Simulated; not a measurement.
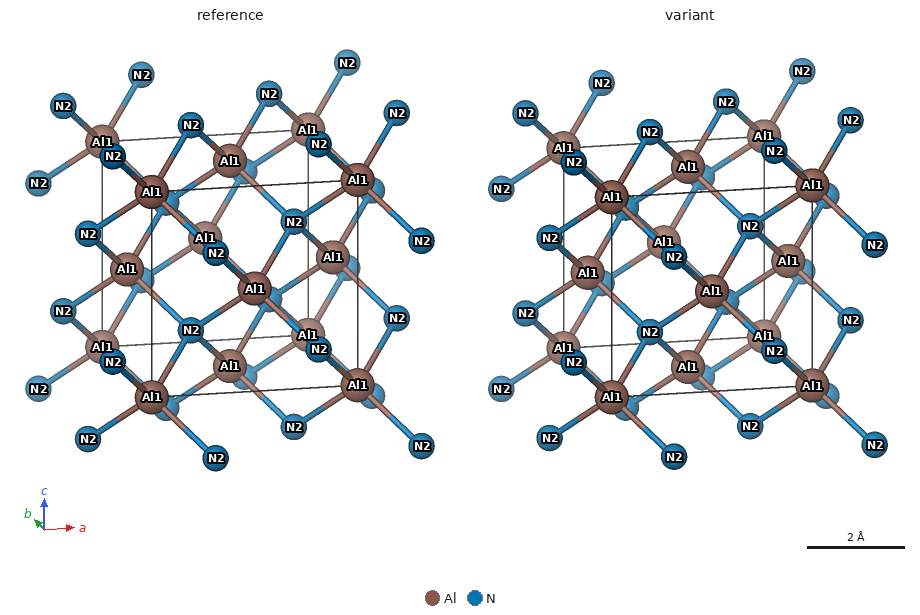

Left: a symmetric starting cell of AlN. Right: the same structure after one change, at the same scale. Style: ball-and-stick. Shown: the conventional cell (4 times the calculation's cell), slightly off an axis. Lengths and directions refer to the drawn axes.

Level of theory: DFT PBEsol, scalar-relativistic, plane waves, PAW. Set-up: plane-wave cutoff 420 eV; k-point mesh 10 × 10 × 10; occupations gaussian; smearing width 0.02 eV; no spin polarisation.

Question: Which change leads from the left to the right?

Answer: All lengths are scaled by −2.5 % (volume −7.4 %), the atoms keeping their fractional coordinates. No relaxation follows. The starting cell wasn't computed here and needn't be at equilibrium, so the pressure needn't be due to the change alone.

Question: And its effect?

Answer: The pressure is 19.8 GPa (not all of it need come from the change, since the unchanged cell can be under pressure at this level too). All forces vanish by symmetry. Near-neighbour distances before and after: Al–N 1.891 → 1.843 Å. The space group stays F-43m (No. 216).

Cost: the PBEsol single point behind this (2 atoms in its input) needed 0.68 s of wall time on one thread (processor not recorded). Command: `dft run input.yaml --threads 1 --pin off --max-ram 1331MiB --backend cpu --events-out ev --progress --plain --runs-dir out`. The program was a development build.
